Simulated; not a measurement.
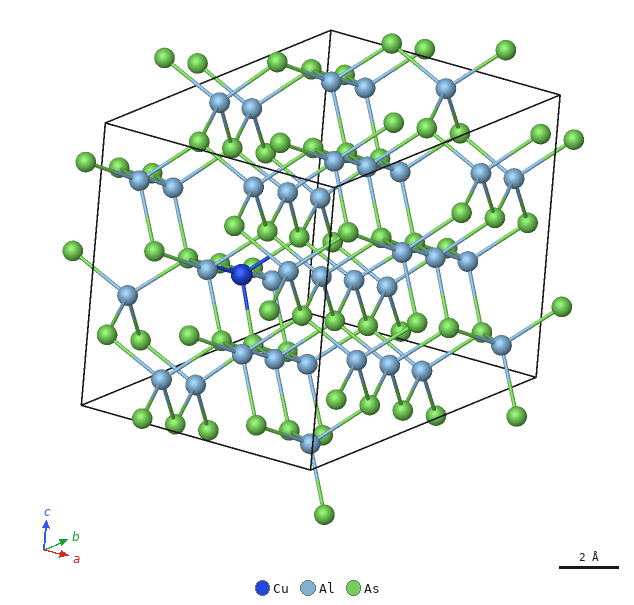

Ball-and-stick drawing of the structure, looking from a general direction. The wireframe shows the simulation cell. Some neighbours outside the box are added. Cell: a = 10.462 Å, b = 10.462 Å, c = 10.462 Å, α = 84.00°, β = 84.00°, γ = 84.00°.

What structure is drawn here?

The structure is one of Al₂₃CuAs₂₄. It belongs to space group R3 (No. 146) and has a rhombohedral (trigonal R) lattice. Cell content 23 Al, 1 Cu, 24 As; Z = 1. Each Cu has four As in a tetrahedral arrangement at about 2.4 Å. Around each Al lie four As in a tetrahedral arrangement at about 2.5 Å. Taking every contact within bonding distance, one finds As 4. The bonds build a three-dimensional framework.

It goes back to a structure listed in the Materials Project, repeated into a supercell with a point defect put in. The atoms were relaxed in a fixed cell with DFT PBE, scalar-relativistic, plane waves, PAW.

Cost: the PBE relaxation behind this (48 atoms in its input) needed 6.9 min (wall time) on 4 threads of Arm Neoverse V1, with a peak memory of 5.4 GiB. The host was shared, and the program was a development build.
